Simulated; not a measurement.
Single-point calculation, with input and output: WS₂

WS₂ (slab, 12 atoms in the cell), computed with DFT PBE+D3(BJ), scalar-relativistic, plane waves, PAW, no spin polarisation.

The structure derives from an entry of the Crystallography Open Database. It belongs to a series of runs on one base structure; here: the slab at its places in the relaxed adsorbed structure.

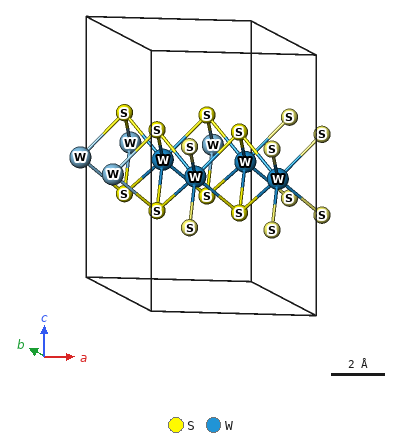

The input geometry (ball-and-stick view of the cell of the calculation, with the vacuum cut short, seen slightly off an axis; neighbours outside the cell are drawn fainter). Near neighbours in the crystal (not all of them lie inside the picture): S has 3 W at 2.41 Å; W has 6 S at 2.41 Å.

## Results in brief

- outcome: converged
- electrons treated: 104
- free energy: −48769.4254 eV
- vacuum level above the Fermi level, top face: 4.72 eV
- vacuum level above the Fermi level, bottom face: 4.72 eV
- Fermi energy: −0.364 eV
- gap on the k-point mesh: 1.93 eV
- vacuum level above the Fermi level (upper face): 4.72 eV
- largest force (length of the vector): 0.059 eV/Å
- hardware: 4 threads of Intel Xeon (Granite Rapids), 32 GiB of memory available, shared host
- wall time: 4.2 s (CPU time 16 s)
- peak memory: 1.5 GiB

## Notes

Spin–orbit coupling is left out, which matters for W.

## Input file
```yaml
crystal:
  lattice:
    - [6.3144062686, 0.0, 0.0]
    - [-3.1572031343, 5.4684362384, 0.0]
    - [0.0, 0.0, 23.7585666289]
  atoms:
    - { symbol: S, position: [0.6666666667, 0.3333333333, 0.33672065] }
    - { symbol: S, position: [0.6666666667, 0.8333333333, 0.33672065] }
    - { symbol: S, position: [0.1666666667, 0.3333333333, 0.33672065] }
    - { symbol: S, position: [0.1666666667, 0.8333333333, 0.33672065] }
    - { symbol: W, position: [0.3332386371, 0.1664529141, 0.4030933321] }
    - { symbol: W, position: [0.3332105321, 0.6667290322, 0.4030873893] }
    - { symbol: W, position: [0.8333200197, 0.1666516899, 0.4031504032] }
    - { symbol: W, position: [0.8335241477, 0.6667548104, 0.4030852239] }
    - { symbol: S, position: [0.6664499548, 0.3336130713, 0.4693787768] }
    - { symbol: S, position: [0.6663557782, 0.832773093, 0.4693580328] }
    - { symbol: S, position: [0.1671439941, 0.3335215959, 0.4693848881] }
    - { symbol: S, position: [0.1666382112, 0.83327009, 0.469534189] }
basis:
  ecutwfc: 420
kpoints:
  mp_grid: { grid: [3, 3, 1] }
hamiltonian:
  xc: pbe
  dispersion: d3bj
scf:
  occupations: { method: gaussian, width: 0.05 }
output:
  forces: true
  eigenvalues: true
  write_density: true
  volumetric_format: npy
efield:
  axis: 3
  dipole_correction: true
  ramp_width: 0.04
```

Command:
```bash
dft run input.yaml --threads 4 --pin off --max-ram 10240MiB --backend cpu --events-out ev --progress --plain --runs-dir out
```

## What the program printed
```
Engine: dft, x86_64-unknown-linux-gnu
Pseudopotentials: kind: paw
Pseudopotential: S, paw, valence charge 6, recommended cutoff 420 eV (normal), S.paw
Pseudopotential: W, paw, valence charge 14, recommended cutoff 420 eV (normal), W.paw
Functional definition: PBE
  parameter kappa = 0.804
  parameter beta = 0.06672455060314922
  exchange = pbe_x(kappa = kappa, mu = beta*pi^2/3)
  correlation = pbe_c(beta = beta)
Crystal: 12 atoms, lattice volume = 820.382 Å³
Basis set: ecut = 420 eV, 16027 PW (Γ), exchange–correlation on 90×90×320 points (8 copies of the dense FFT grid, shifted against one another)
Bands: 64, of which v1, the nominal top of the filled ones, is band 52 counted from 1 (51 counted from 0)
Symmetry: 1 space group operations
Space group: P1 (ITA 1), of the structure as read, at distance tolerance 9.4e-5 Å
k-points: 5 of 9 (time reversal used)
Non-local potential: S, projectors of the file, l = 0: 2, l = 1: 2, l = 2: 2
Non-local potential: W, projectors of the file, l = 0: 3, l = 1: 2, l = 2: 2, l = 3: 1
PAW form: soft (Blöchl's): semilocal exchange-correlation on the pseudo side does not see the compensation charge
PAW one-centre angular grid: S, 110 points (default); XC on 64 Gauss nodes
PAW one-centre angular grid: W, 590 points (default); XC on 64 Gauss nodes
Initial density: superposition of atomic densities (neutral atoms: chi_scale 0, normalization atom), corrected by the library's trained network
Initial wavefunctions: pseudopotential atomic-orbital guess
Functional: x = pbe(κ = 0.804, μ = 0.2195149727645171), c = pbe(β = 0.06672455060314922)
SCF iter   1: F=—  HF=-48769.405002 eV  |F-HF|=—  |Δ(HF+E_count)|=         —  Δρ=3.04e-3  dr2=1.00e-1  ethr=1.77e-3  p=0.000 e·Å  D=8.22e-5 V/Å  ΔV_dip=-0.00 eV  dr2_dipole=1.35e-6  V_vac-E_F(+/−)=5.04/5.04 eV  ⟨swp⟩=8.8  Hψ=1681  notcnv=0
efield: sawtooth ramp at fractional position 0.8831 (placed from the atoms, in the widest stretch of the axis that holds none; the zero of the levels goes with the place), width 0.0400; the density the first Hamiltonian is built on has a dipole p = 0.000 e·Å; the dipole correction subtracts the counter field D = 8.22e-5 V/Å, which shifts the + side's vacuum level by -0.00 eV against the − side's; the planar-averaged density in the ramp window peaks in size at 3.2e-6 e/Å³
preconditioner: auto → Resta (q_TF=auto, 1.934 Å⁻¹)  ε∞=2.7  [insulator: Δε(μ)=1.931 eV  Ē_g=8.347 eV  σ=0.050 eV  W_gap=1.00  n_scr=80 (ndim 8)  ℏωp=11.0 eV  f_vac=0.710  D(μ)=0.00/eV (n_scr^D=0)  ε∞_Penn≈2.7  vacuum switching on, ρ_ref=5.1e-3 e/Å³]
SCF iter   2: F=—  HF=-48769.419404 eV  |F-HF|=—  |Δ(HF+E_count)|=   1.44e-2  Δρ=1.89e-3  dr2=4.32e-2  ethr=9.65e-5  p=-0.000 e·Å  D=-7.66e-5 V/Å  ΔV_dip=0.00 eV  dr2_dipole=2.01e-6  V_vac-E_F(+/−)=4.78/4.78 eV  ⟨swp⟩=3.4  Hψ=574  notcnv=0  defer=25
SCF iter   3: F=—  HF=-48769.418733 eV  |F-HF|=—  |Δ(HF+E_count)|=   6.71e-4  Δρ=1.07e-3  dr2=4.36e-3  ethr=4.15e-5  p=0.000 e·Å  D=2.97e-5 V/Å  ΔV_dip=-0.00 eV  dr2_dipole=5.15e-7  V_vac-E_F(+/−)=4.83/4.83 eV  ⟨swp⟩=2.0  Hψ=431  notcnv=0  defer=25
SCF iter   4: F=—  HF=-48769.425300 eV  |F-HF|=—  |Δ(HF+E_count)|=   6.57e-3  Δρ=1.62e-4  dr2=1.73e-4  ethr=4.19e-6  p=-0.001 e·Å  D=-1.76e-4 V/Å  ΔV_dip=0.00 eV  dr2_dipole=6.53e-6  V_vac-E_F(+/−)=4.74/4.74 eV  ⟨swp⟩=2.0  Hψ=475  notcnv=0  defer=25
SCF iter   5: F=—  HF=-48769.425489 eV  |F-HF|=—  |Δ(HF+E_count)|=   1.90e-4  Δρ=7.69e-5  dr2=3.55e-4  ethr=1.66e-7  p=0.002 e·Å  D=4.10e-4 V/Å  ΔV_dip=-0.01 eV  dr2_dipole=6.48e-5  V_vac-E_F(+/−)=4.72/4.73 eV  ⟨swp⟩=3.4  Hψ=704  notcnv=0  defer=25
SCF iter   6: F=—  HF=-48769.425448 eV  |F-HF|=—  |Δ(HF+E_count)|=   4.12e-5  Δρ=1.73e-5  dr2=5.41e-6  ethr=1.66e-7  p=-0.000 e·Å  D=-5.40e-5 V/Å  ΔV_dip=0.00 eV  dr2_dipole=6.45e-8  V_vac-E_F(+/−)=4.72/4.72 eV  ⟨swp⟩=2.2  Hψ=409  notcnv=0  defer=25
SCF iter   7: F=—  HF=-48769.425405 eV  |F-HF|=—  |Δ(HF+E_count)|=   4.31e-5  Δρ=7.42e-6  dr2=1.09e-6  ethr=5.21e-9  p=-0.000 e·Å  D=-3.07e-5 V/Å  ΔV_dip=0.00 eV  dr2_dipole=3.70e-9  V_vac-E_F(+/−)=4.72/4.72 eV  ⟨swp⟩=2.2  Hψ=501  notcnv=0  defer=25
SCF iter   8: F=—  HF=-48769.425405 eV  |F-HF|=—  |Δ(HF+E_count)|=   9.00e-8  Δρ=5.28e-6  dr2=6.27e-7  ethr=1.05e-9  p=-0.000 e·Å  D=-4.26e-5 V/Å  ΔV_dip=0.00 eV  dr2_dipole=1.79e-8  V_vac-E_F(+/−)=4.72/4.72 eV  ⟨swp⟩=2.0  Hψ=433  notcnv=0  defer=25
SCF iter   9: F=-48769.425405 eV  HF=-48769.425405 eV  |F-HF|=3.01e-8  |Δ(HF+E_count)|=   1.06e-8  Δρ=1.86e-6  dr2=6.31e-8  ethr=9.62e-11  p=-0.000 e·Å  D=-3.91e-5 V/Å  ΔV_dip=0.00 eV  dr2_dipole=1.95e-9  V_vac-E_F(+/−)=4.72/4.72 eV  ⟨swp⟩=12.8  Hψ=1639  notcnv=0
SCF 1 converged in 9 iterations: F = -48769.425405 eV  dr2 = 6.31e-8
  greatest PAW one-centre occupation: 1.000 electrons in one spin orbital (limit 2), on the W atom at site 6 (counted from 0), in its partial waves of l = 0
SCF converged after 9 iterations
Free energy (F): -48769.425405 eV
Harris-Foulkes:  -48769.425405 eV  (|F-HF|=3.01e-8)
Internal energy: -48769.425405 eV  (E = F + TS)
E sigma→0 (E₀):  -48769.425405 eV
Fermi energy:    -0.363749 eV
Dipole field:    D = -0.000010 V/Å  (p = -0.000044 e·Å, saw-weighted, corrected)
Work function:   Φ+ = 4.7175 eV   Φ− = 4.7173 eV
Levels:          The Fermi level and band energies are counted from a zero that moves with the ramp; work functions are not
--- Per-component energies (eV) ---
  E_band       = -2035.244080
  E_kinetic    = 2665.748004
  E_local      = -80971.596611  (includes V_loc(G=0)·N_el)
  E_nonlocal   = 229.192910
  E_hartree    = 39120.949193
  E_xc         = -1848.668391
  E_vxc        = -1660.081691  (∫ρ·V_xc dr)
  E_paw        = -39052.548650  (= ΣΔE_a)
  E_vpaw       = -540.408224  (= ΣTr[D̂ρ^β])
  E_aug_tail   = -0.000251  (compensation charges beyond the density's cutoff)
  E_efield     = 0.000000  (sawtooth field / dipole correction)
  E_vefield    = -0.000001  (∫n·V_field dr)
  E_ewald      = 31091.224989
  E_disp       = -3.726598  (pairwise vdW)
  E_smearing   = -0.000000  (= −TS)
  E_closure    = -0.000000  (closes the sum)
  Σ components = -48769.425405   (vs F -48769.425405, Δ=0.00e0)
--- Forces (eV/Å), atoms counted from 1 ---
  atom   1  S      0.00537189    -0.00439717     0.00478613
  atom   2  S     -0.00091063     0.00582468     0.00362264
  atom   3  S     -0.00496037    -0.00562768     0.00555000
  atom   4  S      0.00044559    -0.00005329    -0.01490332
  atom   5  W     -0.00077151     0.01701276    -0.02517824
  atom   6  W      0.01350981    -0.00950853    -0.02530312
  atom   7  W      0.00106648     0.00130723    -0.03918424
  atom   8  W     -0.01376237    -0.00879153    -0.02499857
  atom   9  S      0.02945619    -0.02013812     0.03923613
  atom  10  S      0.00171208     0.03763527     0.04562931
  atom  11  S     -0.03104898    -0.01578270     0.03700876
  atom  12  S     -0.00010811     0.00251892    -0.00633146
  max |Σ_I F_I| component: 6.60e-5 eV/Å
--- Band table (eV; the first three rows and the last of 5) ---
  k-point 0: bands = ["-75.2538", "-75.2357", "-75.2346", "-75.2345", "-39.7303", "-39.7299", "-39.7299", "-39.5529", "-39.4856", "-39.4855", "-39.4854", "-39.4550", "-39.4549", "-39.4539", "-39.3693", "-39.3693", "-16.1676", "-14.5329", "-13.9714", "-13.9709", "-13.9676", "-13.7504", "-13.7465", "-13.7462", "-7.8827", "-7.8790", "-7.8789", "-7.7581", "-6.5525", "-6.5524", "-6.5510", "-5.7913", "-5.7911", "-5.7844", "-4.7304", "-4.7273", "-4.7271", "-4.1409", "-4.1409", "-3.5340", "-3.5283", "-3.5229", "-3.5226", "-2.8920", "-2.8920", "-2.5405", "-2.5356", "-2.5353", "-2.2806", "-2.2777", "-2.2773", "-1.4686", "1.6166", "1.6166", "1.6329", "1.6329", "1.6353", "1.7483", "1.7483", "2.0454", "2.0463", "2.0466", "2.7156", "2.7160"]
  k-point 1: bands = ["-75.2491", "-75.2397", "-75.2353", "-75.2345", "-39.6851", "-39.6849", "-39.6419", "-39.5361", "-39.5024", "-39.5018", "-39.5010", "-39.4855", "-39.4855", "-39.4616", "-39.4334", "-39.3908", "-15.7143", "-14.6475", "-14.3636", "-13.9959", "-13.9945", "-13.9756", "-13.7296", "-13.7266", "-7.3331", "-7.3324", "-7.2364", "-7.1464", "-6.6215", "-6.6207", "-5.8946", "-5.8460", "-5.6119", "-5.6108", "-5.1503", "-4.8678", "-4.8648", "-4.5390", "-4.3831", "-4.1267", "-4.1243", "-3.7068", "-3.5085", "-3.3616", "-3.3584", "-3.3047", "-2.8723", "-2.7529", "-2.5730", "-1.9407", "-1.9335", "-1.7571", "1.0138", "1.2500", "1.2551", "1.2592", "1.2956", "1.4204", "1.5249", "2.0640", "2.0642", "2.3270", "2.3370", "2.3427"]
  k-point 2: bands = ["-75.2491", "-75.2397", "-75.2352", "-75.2346", "-39.6851", "-39.6849", "-39.6419", "-39.5361", "-39.5024", "-39.5017", "-39.5011", "-39.4856", "-39.4854", "-39.4616", "-39.4334", "-39.3908", "-15.7143", "-14.6475", "-14.3636", "-13.9963", "-13.9941", "-13.9756", "-13.7293", "-13.7269", "-7.3330", "-7.3326", "-7.2363", "-7.1464", "-6.6215", "-6.6207", "-5.8946", "-5.8460", "-5.6120", "-5.6106", "-5.1503", "-4.8678", "-4.8647", "-4.5390", "-4.3831", "-4.1267", "-4.1243", "-3.7068", "-3.5085", "-3.3619", "-3.3581", "-3.3047", "-2.8723", "-2.7529", "-2.5730", "-1.9410", "-1.9333", "-1.7571", "1.0138", "1.2501", "1.2549", "1.2592", "1.2956", "1.4205", "1.5249", "2.0639", "2.0643", "2.3271", "2.3371", "2.3423"]
  k-point 4: bands = ["-75.2491", "-75.2397", "-75.2352", "-75.2346", "-39.6851", "-39.6849", "-39.6419", "-39.5361", "-39.5024", "-39.5017", "-39.5010", "-39.4855", "-39.4855", "-39.4616", "-39.4334", "-39.3908", "-15.7143", "-14.6475", "-14.3636", "-13.9962", "-13.9942", "-13.9756", "-13.7294", "-13.7268", "-7.3331", "-7.3325", "-7.2363", "-7.1464", "-6.6214", "-6.6207", "-5.8946", "-5.8460", "-5.6119", "-5.6107", "-5.1503", "-4.8677", "-4.8648", "-4.5390", "-4.3831", "-4.1267", "-4.1242", "-3.7068", "-3.5085", "-3.3619", "-3.3581", "-3.3047", "-2.8723", "-2.7529", "-2.5730", "-1.9410", "-1.9332", "-1.7571", "1.0138", "1.2501", "1.2548", "1.2593", "1.2956", "1.4204", "1.5249", "2.0639", "2.0643", "2.3270", "2.3372", "2.3423"]
```

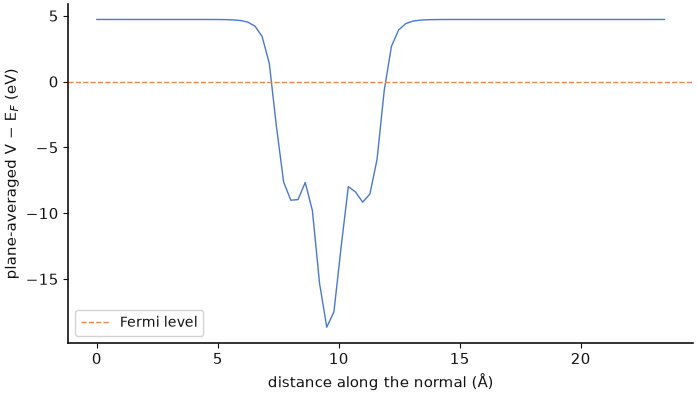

Plane average of the electrostatic potential energy of an electron across the cell, from the Fermi level. The vacuum level lies 4.72 eV above the Fermi level.

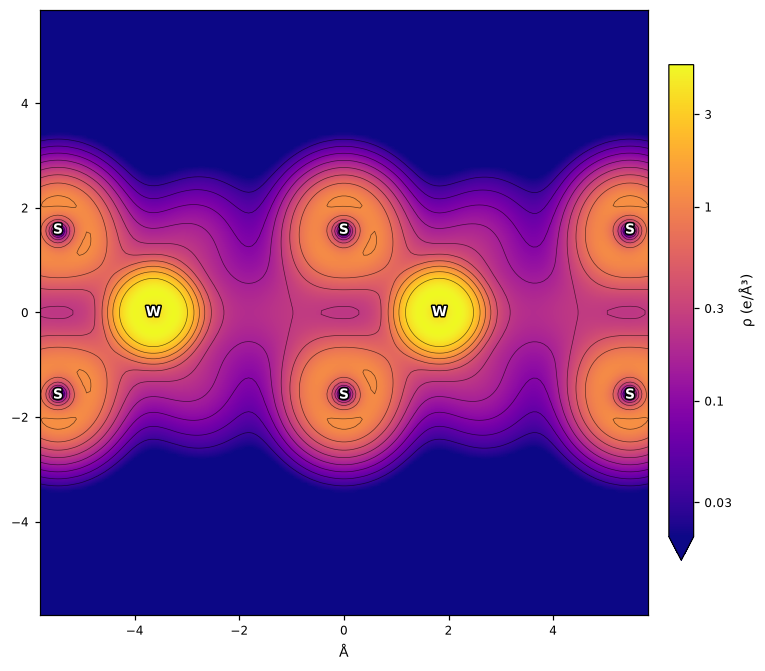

Valence pseudo-density on the (110) plane of the calculation cell, a cut from vacuum to vacuum. The plane passes through S and W nuclei. W–S (2.41 Å): the density is about 0.63 e/Å³ at the midpoint. The density dies away to nearly zero in the vacuum. The plotted fields are those of the smooth pseudo-waves, so they aren't physical inside the PAW spheres.

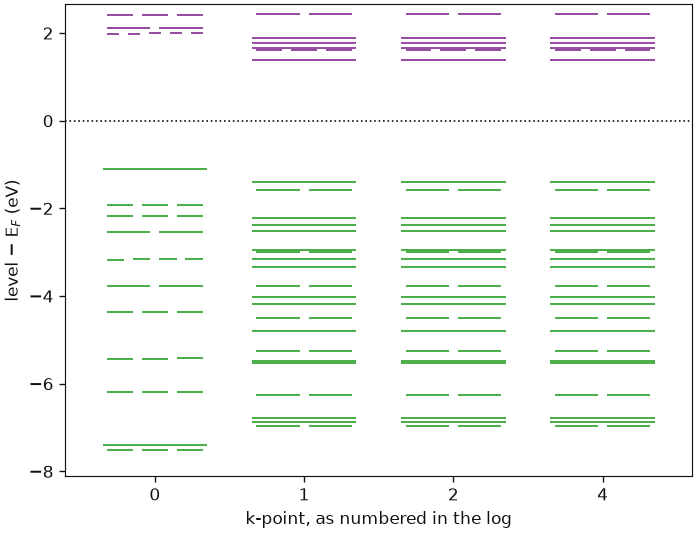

Kohn–Sham levels near the Fermi level (dotted) at the few k-points that the log prints; levels within 0.02 eV of each other stand side by side. Among these points the highest filled and lowest empty levels are 2.48 eV apart; the gap on the full mesh, 1.93 eV, has an edge at a point that isn't printed.
